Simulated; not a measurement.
## Geometry relaxation, with input and output: ZnF$_{2}$ (part 2 of 2)

The same run, continued: ZnF$_{2}$ (P4₂/mnm, 6 atoms in the cell); DFT r2SCAN, scalar-relativistic, plane waves, PAW, no spin polarisation; cutoff 500 eV, 6×6×8 k-mesh, Gaussian smearing of 0.02 eV. The structure derives from an entry of the Crystallography Open Database. It belongs to a series of runs on one base structure; here: volume × 0.91, shape and atoms relaxed.

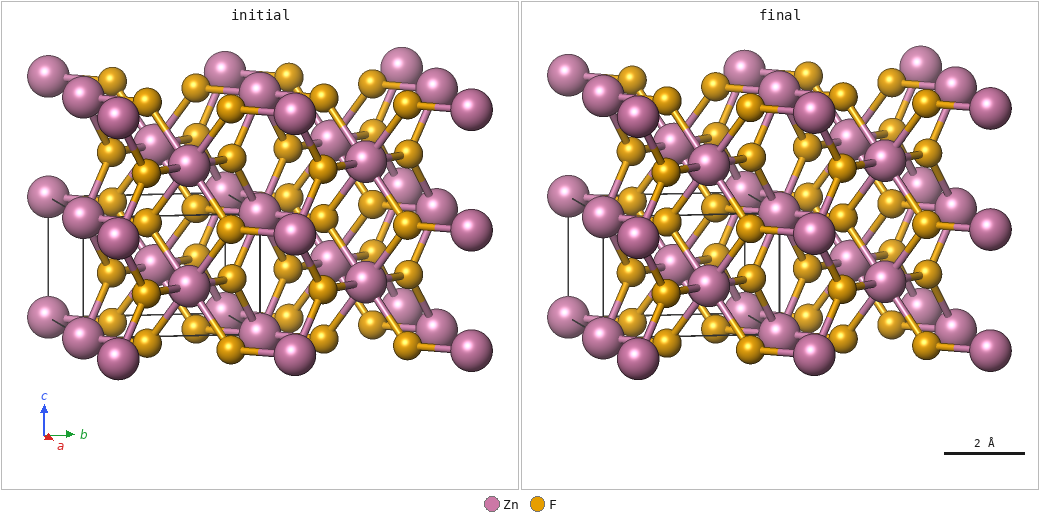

*Before (left) and after (right) the relaxation, at one scale (ball-and-stick view of the cell of the calculation, repeated 2 × 2 × 2, seen slightly off an axis).*

No atom moves by more than 0.005 Å relative to the cell. The drawn cell changes at constant volume: a = b 4.537 → 4.526 Å (−0.3 %), c 3.057 → 3.073 Å (+0.5 %). Among the contacts that change: Zn1–F3 1.939 → 1.934 Å. The space group stays P4_2/mnm (No. 136). Over 3 geometry steps the energy falls by 0.1 meV per atom. Largest force component: 0.022 eV/Å at the start, 0.0021 eV/Å at the end. The pressure goes from 13.91 to 13.78 GPa. A last SCF at the same geometry on a re-selected plane-wave basis shifts the energy by next to nothing (0.0 meV per atom). (Atoms are counted from 1 in the order of the input.)

```
basis re-selected at this cell: Δ(F+E_penalty+E_count) = -1.497e-5 eV, ΔP = -0.000 GPa vs the last step (what re-selecting the basis moved, of the pressure what is left beyond the Pulay correction that the steps carried, after the strain that the cell walked since its last selection, with what the two solves' SCF thresholds leave and, on support functions, any second-order correction that the steps lacked; it is no measure of the basis error at this ecutwfc). This SCF's stress stands 8.37e-3 GPa from its target on what of the cell is left free (relax.cell.stress_tol is 1.00e-1 GPa) and its largest allowed force component is 2.12e-3 eV/Å (relax.f_tol is 1.00e-2 eV/Å): within both
SCF converged after 4 iterations
Free energy (F): -9894.065478 eV
Harris-Foulkes:  -9894.065478 eV  (|F-HF|=4.00e-11)
Internal energy: -9894.065478 eV  (E = F + TS)
E sigma→0 (E₀):  -9894.065478 eV
Fermi energy:    7.094558 eV
--- Per-component energies (eV) ---
  E_band       = -84.152132
  E_kinetic    = 1099.036230
  E_local      = -5568.496520  (includes V_loc(G=0)·N_el)
  E_nonlocal   = 1552.353219
  E_hartree    = 2247.694326
  E_xc         = -562.359110
  E_vxc        = -567.321956  (∫ρ·V_xc dr)
  E_paw        = -4533.695689  (= ΣΔE_a)
  E_vpaw       = -1133.757852  (= ΣTr[D̂ρ^β])
  E_aug_tail   = 0.004228  (compensation charges beyond the density's cutoff)
  E_vtau       = 38.642060  (kinetic-family band-sum trace: ∫τ·v_τ [+ j·A + Jᵃ·Aᵃ] dr)
  E_ewald      = -4128.111358
  E_core_change = -0.490804  (= ΣΔE_core)
  E_smearing   = -0.000000  (= −TS)
  E_closure    = -0.000000  (closes the sum)
  Σ components = -9894.065478   (vs F -9894.065478, Δ=0.00e0)
--- Forces (eV/Å), atoms counted from 1 ---
  atom   1  Zn     0.00000000     0.00000000     0.00000000
  atom   2  Zn     0.00000000     0.00000000     0.00000000
  atom   3  F     -0.00212110    -0.00212110     0.00000000
  atom   4  F      0.00212110    -0.00212110     0.00000000
  atom   5  F      0.00212110     0.00212110     0.00000000
  atom   6  F     -0.00212110     0.00212110     0.00000000
  max |Σ_I F_I| component: 4.34e-19 eV/Å
--- Stress (GPa, compression-positive) ---
       13.787423      -0.000000       0.000000
       -0.000000      13.787423       0.000000
        0.000000       0.000000      13.774872
  P = ⅓ Tr σ = 13.7832 GPa (137.832 kbar)
--- Band table (eV; the first three rows and the last of 50) ---
  k-point 0: bands = ["-19.1778", "-18.2393", "-18.2393", "-18.1863", "-2.3981", "-1.3934", "-0.6138", "-0.4627", "-0.4627", "0.5972", "0.5972", "0.6517", "1.5735", "1.6674", "1.7103", "1.7103", "1.7537", "2.0912", "2.2927", "2.6095", "2.6095", "2.9560", "2.9689", "4.3236", "4.3236", "4.9018", "9.2873", "15.3193", "15.3193", "15.7356", "19.3067", "19.4126"]
  k-point 1: bands = ["-19.1185", "-18.2322", "-18.2322", "-18.1978", "-2.2692", "-1.3441", "-0.5156", "-0.5156", "-0.5029", "0.3021", "0.7572", "0.7572", "1.2859", "1.5261", "1.5261", "1.6612", "1.7534", "2.0008", "2.5228", "2.7135", "2.7135", "2.8871", "2.9296", "4.1255", "4.1255", "4.7766", "9.8335", "15.7850", "15.7850", "15.8458", "19.3495", "19.3585"]
  k-point 2: bands = ["-18.9567", "-18.2432", "-18.2149", "-18.2149", "-1.9189", "-1.2291", "-0.5349", "-0.5349", "-0.3005", "-0.1858", "0.5349", "0.9859", "0.9859", "1.1843", "1.1843", "1.5907", "1.7404", "1.9408", "2.7062", "2.8548", "2.8762", "2.8762", "2.8885", "3.7333", "3.7333", "4.4109", "11.1699", "15.9561", "16.9438", "16.9438", "18.9559", "19.4853"]
  k-point 49: bands = ["-18.4565", "-18.4565", "-18.2411", "-18.2411", "-1.6889", "-1.6889", "-0.8531", "-0.8531", "-0.3359", "-0.3359", "0.1260", "0.1260", "1.2402", "1.2402", "1.8006", "1.8006", "1.9761", "1.9761", "2.7591", "2.7591", "2.7932", "2.7932", "3.3579", "3.3579", "4.0092", "4.0092", "14.4438", "14.4438", "17.1605", "17.1605", "18.5296", "18.5296"]
--- Relaxed structure (4 steps of the walk, 4 accepted, 1 SCFs on fresh bases) ---
  F+E_penalty+E_count = -9894.06547766 eV   max|allowed force component| = 2.121e-3 eV/Å   (the final SCF, on the basis selected at the relaxed cell)
  cell:  # Å, volume = 62.9421 Å³
    - [4.525732884002421, -2.746029528096058e-35, 0.0]
    - [-2.746029528096058e-35, 4.525732884002421, 0.0]
    - [0.0, 0.0, 3.0730039445848454]
  atoms:
    - { symbol: Zn, position: [2.19038281612168e-20, 1.991257105565101e-21, 0.0] }
    - { symbol: Zn, position: [0.5, 0.5, 0.49999999999999994] }
    - { symbol: F, position: [0.30217512830565646, 0.30217512830565646, 0.0] }
    - { symbol: F, position: [0.1978248716943436, 0.8021751283056565, 0.49999999999999994] }
    - { symbol: F, position: [0.6978248716943437, 0.6978248716943437, 0.0] }
    - { symbol: F, position: [0.8021751283056565, 0.1978248716943436, 0.49999999999999994] }
```

Trajectory as extended XYZ (Å, eV, eV/Å), 5 frames, from step=1 to step=5
```
6
Lattice="4.5373 0.0000 0.0000 0.0000 4.5373 0.0000 0.0000 0.0000 3.0573" Properties=species:S:1:pos:R:3:forces:R:3 step=1 energy=-9894.06466 pressure_GPa=13.91
Zn    0.0000    0.0000    0.0000    0.0000   0.0000   0.0000
Zn    2.2687    2.2687    1.5286    0.0000   0.0000   0.0000
F     1.3709    1.3709    0.0000   -0.0221  -0.0221   0.0000
F     0.8978    3.6396    1.5286    0.0221  -0.0221   0.0000
F     3.1664    3.1664    0.0000    0.0221   0.0221   0.0000
F     3.6396    0.8978    1.5286   -0.0221   0.0221   0.0000
6
Lattice="4.5341 0.0000 0.0000 0.0000 4.5341 0.0000 0.0000 0.0000 3.0616" Properties=species:S:1:pos:R:3:forces:R:3 step=2 energy=-9894.06501 pressure_GPa=13.88
Zn    0.0000    0.0000    0.0000    0.0000   0.0000   0.0000
Zn    2.2671    2.2671    1.5308    0.0000   0.0000   0.0000
F     1.3703    1.3703    0.0000   -0.0204  -0.0204   0.0000
F     0.8968    3.6374    1.5308    0.0204  -0.0204   0.0000
F     3.1638    3.1638    0.0000    0.0204   0.0204   0.0000
F     3.6374    0.8968    1.5308   -0.0204   0.0204   0.0000
6
Lattice="4.5267 0.0000 0.0000 0.0000 4.5267 0.0000 0.0000 0.0000 3.0717" Properties=species:S:1:pos:R:3:forces:R:3 step=3 energy=-9894.06543 pressure_GPa=13.78
Zn    0.0000    0.0000    0.0000    0.0000   0.0000   0.0000
Zn    2.2634    2.2634    1.5358    0.0000   0.0000   0.0000
F     1.3667    1.3667    0.0000    0.0115   0.0115   0.0000
F     0.8967    3.6301    1.5358   -0.0115   0.0115   0.0000
F     3.1600    3.1600    0.0000   -0.0115  -0.0115   0.0000
F     3.6301    0.8967    1.5358    0.0115  -0.0115   0.0000
6
Lattice="4.5257 0.0000 0.0000 0.0000 4.5257 0.0000 0.0000 0.0000 3.0730" Properties=species:S:1:pos:R:3:forces:R:3 step=4 energy=-9894.06546 pressure_GPa=13.78
Zn    0.0000    0.0000    0.0000    0.0000   0.0000   0.0000
Zn    2.2629    2.2629    1.5365    0.0000   0.0000   0.0000
F     1.3676    1.3676    0.0000   -0.0021  -0.0021   0.0000
F     0.8953    3.6304    1.5365    0.0021  -0.0021   0.0000
F     3.1582    3.1582    0.0000    0.0021   0.0021   0.0000
F     3.6304    0.8953    1.5365   -0.0021   0.0021   0.0000
6
Lattice="4.5257 0.0000 0.0000 0.0000 4.5257 0.0000 0.0000 0.0000 3.0730" Properties=species:S:1:pos:R:3:forces:R:3 step=5 energy=-9894.06548 pressure_GPa=13.78
Zn    0.0000    0.0000    0.0000    0.0000   0.0000   0.0000
Zn    2.2629    2.2629    1.5365    0.0000   0.0000   0.0000
F     1.3676    1.3676    0.0000   -0.0021  -0.0021   0.0000
F     0.8953    3.6304    1.5365    0.0021  -0.0021   0.0000
F     3.1582    3.1582    0.0000    0.0021   0.0021   0.0000
F     3.6304    0.8953    1.5365   -0.0021   0.0021   0.0000
```

This output came from the following input.

The input
```yaml
crystal:
  lattice:
    - [4.537343811, 0.0, 0.0]
    - [0.0, 4.537343811, 0.0]
    - [0.0, 0.0, 3.0572966174]
  atoms:
    - { symbol: Zn, position: [0.0, 0.0, 0.0] }
    - { symbol: Zn, position: [0.5, 0.5, 0.5] }
    - { symbol: F, position: [0.3021420066, 0.3021420066, 0.0] }
    - { symbol: F, position: [0.1978579934, 0.8021420066, 0.5] }
    - { symbol: F, position: [0.6978579934, 0.6978579934, 0.0] }
    - { symbol: F, position: [0.8021420066, 0.1978579934, 0.5] }
basis:
  ecutwfc: 500
kpoints:
  mp_grid: { grid: [6, 6, 8] }
hamiltonian:
  xc: r2scan
scf:
  occupations: { method: gaussian, width: 0.02 }
output:
  forces: true
  stress: true
  eigenvalues: true
relax:
  adjacent_minimum: "off"
  f_tol: 0.01
  max_steps: 30
  cell: { stress_tol: 0.1, fix: [volume] }
```

Command:
```bash
dft run input.yaml --threads 2 --pin off --max-ram 5120MiB --backend cpu --events-out ev --progress --plain --runs-dir out
```

Results in brief

```csv
quantity,value
outcome,converged
space group (tolerance 0.01 Å),P4₂/mnm (136)
electrons treated,52
free energy,−9894.0655 eV
Fermi energy,7.095 eV
gap on the k-point mesh,4.39 eV
pressure,13.78 GPa
final volume,62.94 Å³
largest force (length of the vector) at the end,0.003 eV/Å
final cell,"a = 4.526 Å, b = 4.526 Å, c = 3.073 Å, α = 90.00°, β = 90.00°, γ = 90.00°"
hardware,"2 threads of AMD EPYC (Zen 3), 189 GiB of memory available, shared host"
wall time,1.8 min (CPU time 2.4 min)
peak memory,0.58 GiB
```

The cell is under a pressure of 13.8 GPa at this level, so it is not at its equilibrium volume.
